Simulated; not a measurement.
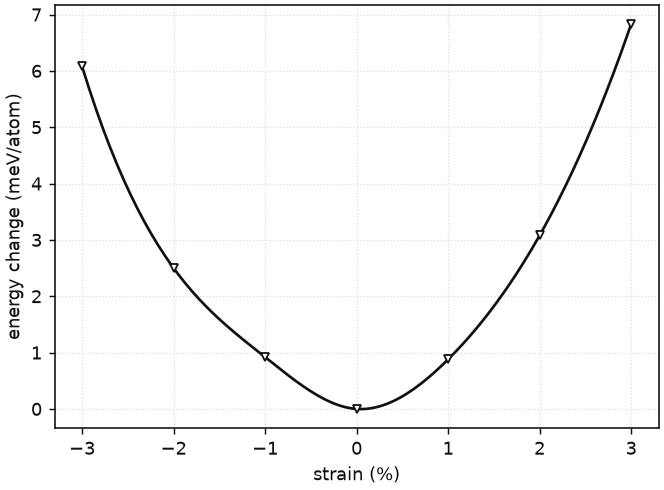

The plot gives the computed energy change against strain for MgAu, space group Pm-3m (No. 221).

The given structure:
```xyz
2
Lattice="3.2715 0.0000 0.0000 0.0000 3.2715 0.0000 0.0000 0.0000 3.2715" Properties=species:S:1:pos:R:3 pbc="T T T"
Mg    1.6358    1.6358    1.6358
Au    0.0000    0.0000    0.0000
```

Calculation: energy, stress and cell of a relaxed crystal along a series of strains, atoms and what the cell freedom names relaxed within the symmetry; stress is positive in compression; plane waves with PAW datasets, Γ-centred k mesh; energies extrapolated to zero smearing. Level: r2SCAN, no spin polarisation.

wave cutoff 500 eV; k mesh 16×16×16; occupations Gaussian; smearing width 0.1 eV; strain kind biaxial in the ab plane; cell freedom length and tilt of c free.

From this curve and the settings, what does the calculation give for the volume change, c/a and stress xx at the same points?

The volume change rises from −1.48 % at strain −3 % to 1.82 % at 3 %. The c/a falls from 1.0795 at strain −3 % to 0.9318 at 3 %. The stress xx falls from 2.16 GPa at strain −3 % to −2.27 GPa at 3 %, and changes sign near 0 %.

```csv
strain (%),volume change (%),c/a,stress xx (GPa)
-3,-1.48,1.0795,2.16
-2,-0.75,1.0546,1.05
-1,-0.41,1.0264,0.50
0,0.00,1.0000,-0.08
1,0.43,0.9748,-0.66
2,1.06,0.9523,-1.38
3,1.82,0.9318,-2.27
```

Wall times with 2 atoms in the input: r2SCAN single point, 9.6 s; r2SCAN cell relaxation (6 runs), 1.7 to 2.6 min each. They ran on one thread of Arm Neoverse V2. Launch command: `dft run input.yaml --threads 1 --pin off --max-ram 2560MiB --backend cpu --events-out ev --progress --plain --runs-dir out`. Each time covers all that its run computed. The hosts were shared, and the program was a development build.
